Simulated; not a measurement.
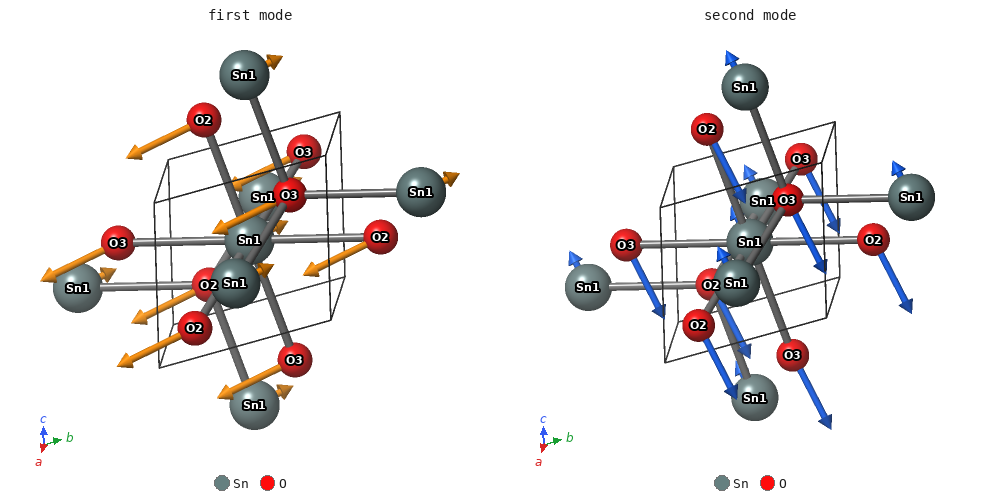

The system is SnO₂ (R-3m, No. 166; 3 atoms in the cell); the picture shows the reference structure; its two panels give the patterns of the first and the second mode as arrows. 
- The energy is mapped over two normal modes frozen in (zone-centre modes of the 3-atom cell of this scan).
- First axis: amplitude of mode 4 (381 cm⁻¹), largest displacement. Second axis: amplitude of mode 5 (381 cm⁻¹), largest displacement.
- Nothing is relaxed (the cell and all other modes fixed).
- Grid: 7 × 7 points; 16 points were computed and 33 follow by symmetry.
- Points are written as (first, second).
- All energies are given in meV per cell relative to the lowest grid point.
- Level of theory: DFT PBE, scalar-relativistic, plane waves, PAW. Settings: cutoff 520 eV, k-mesh 12×12×12, gaussian smearing 0.05 eV, no spin polarisation.

Its coordinates:

```
CELL_PARAMETERS angstrom
1.61677 0.93344 4.91826
-1.61677 0.93344 4.91826
0.00000 -1.86688 4.91826
ATOMIC_POSITIONS crystal
Sn 0.50000 0.50000 0.50000
O 0.23488 0.23488 0.23488
O 0.76512 0.76512 0.76512
```

Range: amplitude of mode 4 (381 cm⁻¹), largest displacement from −0.118 to 0.118 Å; amplitude of mode 5 (381 cm⁻¹), largest displacement from −0.118 to 0.118 Å.

> What will the energy surface look like?

The lowest grid point is at (0.000 Å, 0.000 Å). No other kind of well shows on this grid. The highest grid point, (−0.118 Å, −0.118 Å), lies 318 meV above the lowest. The gap on the k-mesh is 2.0 eV at the lowest point and runs from 2.0 to 2.0 eV over the map.

```
second ↓, first →  −0.118  −0.079  −0.039  0.000  0.039  0.079  0.118
            0.118     318     226     172    155    172    226    318
            0.079     226     137      85     68     85    137    226
            0.039     173      85      34     17     34     85    173
            0.000     155      68      17      0     17     68    155
           −0.039     173      85      34     17     34     85    173
           −0.079     226     137      85     68     85    137    226
           −0.118     318     226     172    155    172    226    318
```

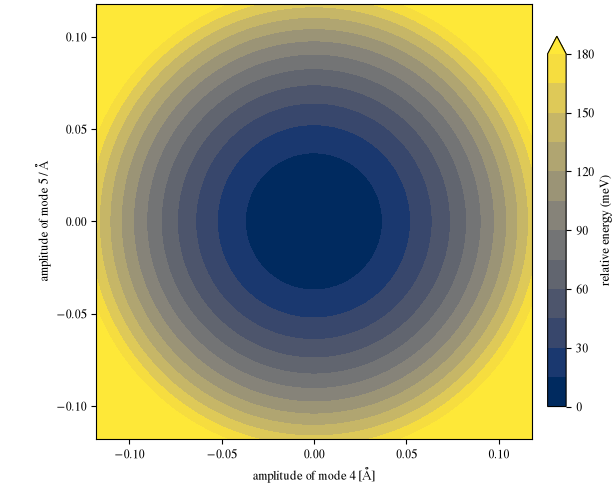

Drawn: filled contours, one colour for all values above the top of the scale. Between grid points the surface is interpolated.

Each point was launched as `dft run input.yaml --threads 1 --pin off --max-ram 2048MiB --backend cpu --events-out ev --progress --plain --runs-dir out`. Time for the 16 points that were run: 20 min on 1 thread of Arm Neoverse V1, on a shared host.

PAW datasets: the set soft_1.
